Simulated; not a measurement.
Given this structure:

```
Co Si
1.0
     3.83156    0.00000    0.00000
    -1.91578    3.31823    0.00000
     0.00000    0.00000    9.10660
Co Si
3 6
Direct
  0.00000 0.00000 0.00000
  0.66667 0.33333 0.33333
  0.33333 0.66667 0.66667
  0.33333 0.66667 0.91667
  0.33333 0.66667 0.41667
  0.00000 0.00000 0.25000
  0.00000 0.00000 0.75000
  0.66667 0.33333 0.58333
  0.66667 0.33333 0.08333
```

Question: Describe what this structure looks like.

Answer: Chemical formula CoSi$_{2}$. The lattice is rhombohedral (trigonal R) and the space group R-3m (No. 166). The cell has 9 atoms, namely 3 Co, 6 Si. Each Co has eight Si in a cubic arrangement at 2.28 to 2.34 Å. The neighbours of Si are four Co in a tetrahedral arrangement at 2.28 to 2.34 Å. The bonds build a three-dimensional framework.

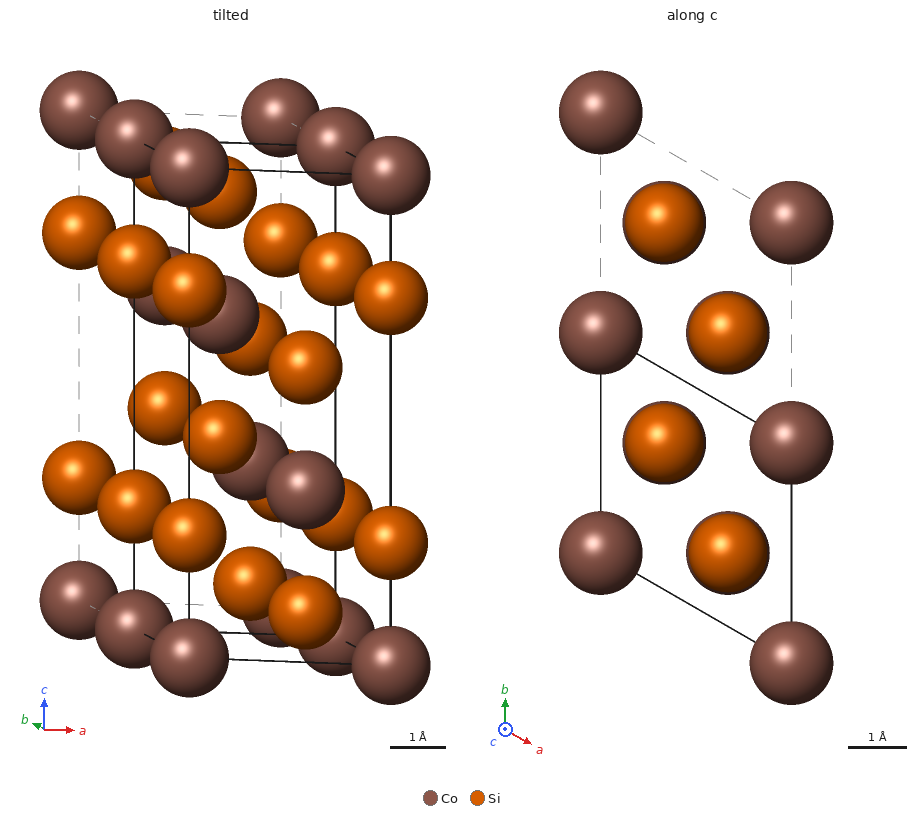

The structure above is drawn in spheres-only style and viewed slightly off an axis and along the c axis. The picture spans 1×2×1 cells, one conventional unit cell being drawn with solid lines. Colours: cobalt brown, silicon orange.

Its origin is a structure as deposited in the Crystallography Open Database. The cell was then strained or its atoms displaced on purpose. It was run through an electronic-structure code as a DFT input.

At this level of theory the cell isn't at rest (stretched, at -5 GPa), so its distances can differ from those at equilibrium, the more so the softer the solid.

The run behind this (3 atoms in its input) took 1.8 min of wall time on one thread of Arm Neoverse V2, with a peak memory of 0.94 GiB. Launch command: `dft run input.yaml --threads 1 --pin off --max-ram 6144MiB --backend cpu --events-out ev --progress --plain --runs-dir out`. The host was shared, and the program was a development build.
